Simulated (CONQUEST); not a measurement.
## Run report: BaSi$_{2}$, density-of-states run

The run: density-of-states run of BaSi$_{2}$ (6 atoms in the cell). Method and program: Kohn-Sham DFT of a periodic cell, BP86, PseudoDojo NC PBE, no spin polarisation (CONQUEST 1.3).

The structure derives from a Materials Project entry.

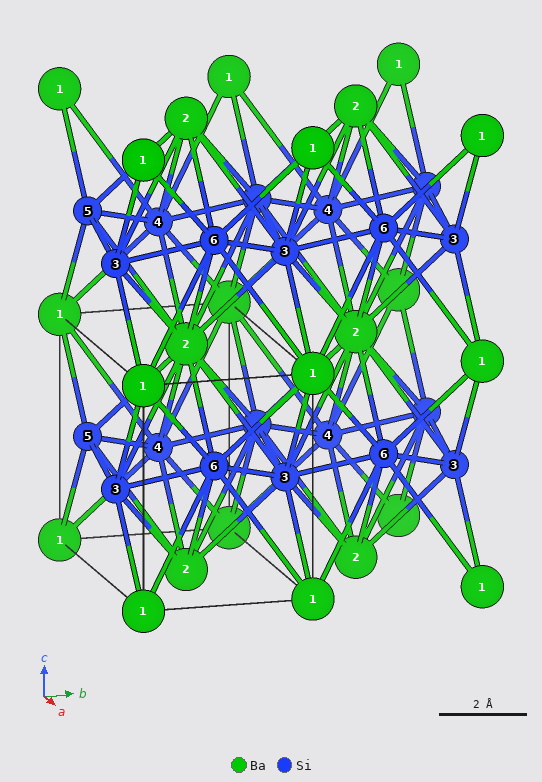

**Figure 1.** The input geometry (ball-and-stick view of the cell of the calculation, set on other vectors, repeated 1 × 2 × 2, seen slightly off an axis; atoms are numbered from 1 in the order of the input).

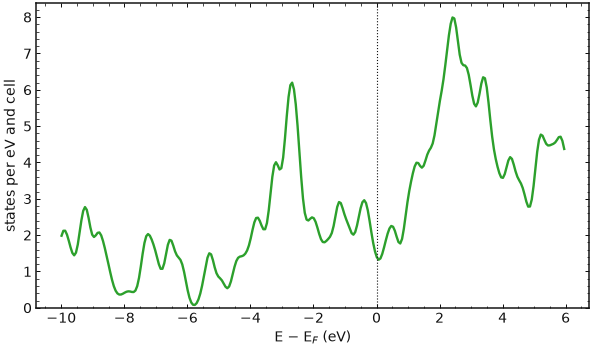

**Figure 2.** Density of states from the levels on the mesh of the run, whose fine structure reflects that mesh, with energies from the Fermi level of the run. At the top of the window the curve may fall because the computed bands end.

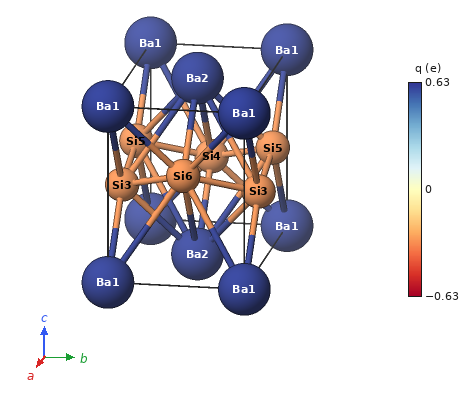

**Figure 3.** Mulliken charges, as the colour of each atom (ball-and-stick view of the cell of the calculation, set on other vectors, seen slightly off an axis; atoms are numbered from 1 in the order of the input). By element: Ba +0.60 and Si −0.30 e.

The input and output of the run follow.

## Input file
```
IO.Title BaSi2
IO.Coordinates coords.dat
IO.FractionalAtomicCoords T
IO.Iprint 2
IO.Iprint_init 1
General.NumberOfSpecies 2
General.PseudopotentialType hamann
General.DistanceUnits A
General.FunctionalType -106132
General.DifferentFunctional T
AtomMove.TypeOfRun static
AtomMove.FullStress T
Grid.GridCutoff 100
DM.SolutionMethod diagon
Diag.MPMesh T
Diag.GammaCentred T
Diag.MPMeshX 7
Diag.MPMeshY 5
Diag.MPMeshZ 4
Diag.kT 0.00099223
minE.SCTolerance 1e-6
SC.MaxIters 100
IO.AtomChargeOutput T
SC.LinearMixingFactor 0.3
SC.MaxPulay 2
General.PartitionMethod Hilbert
IO.writeDOS T
IO.write_proj_DOS T
IO.DumpChargeDensity T
IO.DumpESPot T
%block ChemicalSpeciesLabel
1 137.330 Ba
2 28.090 Si
%endblock
```

Launch command:
```bash
Conquest, then PostProcessCQ with the Process lines added to Conquest_input
```

## Output
```
Simulation cell dimensions:     4.1032 A  x     5.4130 A  x     6.9599 A

      Atomic coordinates (A )
         Atom         X         Y         Z  Species
            1    0.0000    0.0000    0.0000        1
            2    3.8770    0.0000    6.5762        1
            3    0.0000    4.4575    8.7683        2
            4    3.8770    4.4575    2.1921        2
            5    0.0000    5.7716    4.3841        2
            6    3.8770    5.7716   10.9603        2

         Monkhorst-Pack mesh:   7 x   5 x   4 gamma-centred
        This calculation includes non-local pseudopotentials,
         with a maximum core radius of     10.78210748

    Job title: BaSi2
    Job to be run: static calculation

    Ground state search:
      Support functions represented with PAO basis
      1:1 PAO to SF mapping
      Non-spin-polarised electrons
      Solving for the K matrix using diagonalisation
      Using Fermi-Dirac smearing

    Integration grid size:     36 x   48 x   60

    Integration grid spacing:  0.114 A  x 0.113 A  x 0.116 A

    Number of species:  2
    --------------------------------------------------------
    |   #  mass (au)  Charge (e)  SF Rad (A )  NSF  Label  |
    --------------------------------------------------------
    |   1    137.330      10.000        5.916   14  Ba     |
    |   2     28.090       4.000        3.944   13  Si     |
    --------------------------------------------------------
          SCF tolerance:                 0.00000100
          SCF iterations:               100

    LibXC version:  6. 2. 2
    Using the GGA functional Becke 88
    Using the GGA functional Perdew 86

           radial cut-off to be used is taken to be max PAO cut-off radius for this species:   10.782107

           greatest ang. mom. for making density from PAOs:  2

           radial cut-off to be used is taken to be max PAO cut-off radius for this species:    7.120431

           greatest ang. mom. for making density from PAOs:  2
    Minimum blocs/proc is     1620. Maximum blocs/proc is     1620
    set_atom_dens: In set_atomic_density, electrons :      36.000000000000
 matrix_size & matrix_size_padH =           80          80

    Screened ion int: energy:     -49.670156737355 Ha

    new_SC_potl: Starting.  Tolerance:  0.10000E-05

    PulayMixSC: Starting Pulay mixing, A_up =  0.300 A_dn =  0.300
    PulayMixSC: Spin non-polarised calculation.
          Harris-Foulkes Energy            :       -73.306407357936507 Ha
          GroundState Energy (E-(1/2)TS)   :       -73.306443546101150 Ha
          Free Energy (E-TS)               :       -73.306479734265793 Ha
          DFT Total Energy                 :       -73.293148433048614 Ha
          Total number of electrons        :        35.999999999999524
    PulayMixSC: Pulay iteration     1 residual:              0.21914E-02
          Harris-Foulkes Energy            :       -73.300437456671872 Ha
          GroundState Energy (E-(1/2)TS)   :       -73.300488067621444 Ha
          Free Energy (E-TS)               :       -73.300538678571002 Ha
          DFT Total Energy                 :       -73.296824136607754 Ha
          Total number of electrons        :        36.000034497734831
    PulayMixSC: Pulay iteration     2 residual:              0.14011E-02
          Harris-Foulkes Energy            :       -73.298407923222925 Ha
          GroundState Energy (E-(1/2)TS)   :       -73.298474365407230 Ha
          Free Energy (E-TS)               :       -73.298540807591536 Ha
          DFT Total Energy                 :       -73.298116981787047 Ha
          Total number of electrons        :        36.000098920025749
    PulayMixSC: Pulay iteration     3 residual:              0.30466E-03
          Harris-Foulkes Energy            :       -73.298295800785510 Ha
          GroundState Energy (E-(1/2)TS)   :       -73.298364052464024 Ha
          Free Energy (E-TS)               :       -73.298432304142537 Ha
          DFT Total Energy                 :       -73.298199481129160 Ha
          Total number of electrons        :        36.000107025451847
    PulayMixSC: Pulay iteration     4 residual:              0.17988E-03
          Harris-Foulkes Energy            :       -73.298239645278258 Ha
          GroundState Energy (E-(1/2)TS)   :       -73.298309358764726 Ha
          Free Energy (E-TS)               :       -73.298379072251194 Ha
          DFT Total Energy                 :       -73.298238609385280 Ha
          Total number of electrons        :        36.000118284694892
    PulayMixSC: Pulay iteration     5 residual:              0.13558E-04
          Harris-Foulkes Energy            :       -73.298239402079645 Ha
          GroundState Energy (E-(1/2)TS)   :       -73.298309108291463 Ha
          Free Energy (E-TS)               :       -73.298378814503280 Ha
          DFT Total Energy                 :       -73.298239124283256 Ha
          Total number of electrons        :        36.000118360692717
    PulayMixSC: Pulay iteration     6 residual:              0.81696E-05
          Harris-Foulkes Energy            :       -73.298239386920656 Ha
          GroundState Energy (E-(1/2)TS)   :       -73.298309079511981 Ha
          Free Energy (E-TS)               :       -73.298378772103305 Ha
          DFT Total Energy                 :       -73.298239376519604 Ha
          Total number of electrons        :        36.000119003166247
    PulayMixSC: Pulay iteration     7 residual:              0.19413E-05
          Harris-Foulkes Energy            :       -73.298239623470465 Ha
          GroundState Energy (E-(1/2)TS)   :       -73.298309315581122 Ha
          Free Energy (E-TS)               :       -73.298379007691793 Ha
          DFT Total Energy                 :       -73.298239621276110 Ha
          Total number of electrons        :        36.000119373406740
    PulayMixSC: Pulay iteration     8 residual:              0.91840E-06
    PulayMixSC: Reached SCF tolerance of  0.91840E-06 after      8 iterations
      | Number of electrons      =        36.000119
      |* band energy as 2Tr[K.H] =       -20.943088726418235 Ha
      |  screened ion-ion energy =       -49.670156737354759 Ha
      |  Ha correction           =         0.038437907720459 Ha
      |  XC correction           =        -2.723433936294530 Ha
      | GS Energy as E-(1/2)TS   =       -73.298309315581122 Ha
      | Free Energy as E-TS      =       -73.298379007691793 Ha
      |* Harris-Foulkes energy   =       -73.298239623470465 Ha
      |* DFT total energy        =       -73.298239621276110 Ha
      |  estimated accuracy      =        -0.000000002194355 Ha
    get_E_and_F: Change in energy during last step of electronic optimisation: -0.23655E-06

    BIBLIOGRAPHY: Please consider citing the following references in the conquest.bib file

    CONQUEST:         Bowler2002pt, Miyazaki2004, Nakata2020
    Basis:            Bowler2019
    DM:               Bowler:2006xr
    Pseudopotentials: Hamann2013, Bowler2019
    XC references from LibXC:

    Warnings written to file Conquest_warnings; please check
```

## File coords.dat
```
    4.1032340000     0.0000000000     0.0000000000
    0.0000000000     5.4130170000     0.0000000000
    0.0000000000     0.0000000000     6.9599450000
6
  0.0000000000   0.0000000000   0.0000000000 1 T T T
  0.5000000000   0.0000000000   0.5000000000 1 T T T
  0.0000000000   0.4357641500   0.6666666670 2 T T T
  0.5000000000   0.4357641500   0.1666666670 2 T T T
  0.0000000000   0.5642358500   0.3333333330 2 T T T
  0.5000000000   0.5642358500   0.8333333330 2 T T T
```

## File PostProcessCQ.log
```
CONQUEST charge density conversion and STM image simulation

D. R. Bowler (UCL) and A. Nakata (NIMS)

  Creating projected density of states (pDOS); also generating DOS

  Calculating density of states (DOS)
    Reading k-points from eigenvalues file, not setting from input file
    Fermi level:     -0.21388 Ha   (=    -5.820 eV)
  Reading bands between   -0.100E+13Ha and    0.100E+13Ha
  Bands     1 to    80 were written out by CONQUEST
  DOS lower limit set by user:     -0.66390 Ha
  DOS upper limit set by user:      0.13610 Ha
  Sigma set by user:     0.005000 Ha
  Dividing DOS into   401 bins of width     0.002100 Ha
 iDOS_low is    7.9999999935999204
  DOS between      -0.684 Ha and Ef integrates to       20.000 electrons
  DOS between      -0.684 Ha and       0.156 Ha integrates to       63.233 electrons

  Calculating projected density of states (DOS)
    Resolving in l
    Producing pDOS for all atoms in cell
  Opening block file: hilbert_make_blk.dat
  Original run on        1 processors
  Results of integrating pDOS between      -0.684 and       0.156 Ha (electrons per atom).
       Atom       Total        l=0        l=1        l=2
          1       1.642      0.106      0.328      1.209
          2       1.642      0.106      0.328      1.209
          3       4.179      1.321      2.506      0.353
          4       4.179      1.321      2.506      0.353
          5       4.179      1.321      2.506      0.353
          6       4.179      1.321      2.506      0.353
  Integrated pDOS:      20.000 electrons
```

## Key numbers

- outcome: converged
- space group (tolerance 0.01 Å): C2/m (12)
- electrons treated: 36
- free energy: −1994.5505 eV
- Fermi energy of the self-consistent step: −5.820 eV
- gap on the k-point mesh: none (metallic)
- hardware: 1 thread of AMD EPYC (Zen 5), 16 GiB of memory available, shared host
- wall time: 65 s
- peak memory: 0.8 GiB

Settings noted for this run: SC.LinearMixingFactor set to 0.3; SC.MaxPulay set to 2; General.PartitionMethod set to Hilbert. Further notes kept with the run: read_and_write: Functional in input file differs to pseudopotential but proceeding: -106132 101. Points of doubt noted for this run: output prints bohr positions as angstrom; potential of other functional.
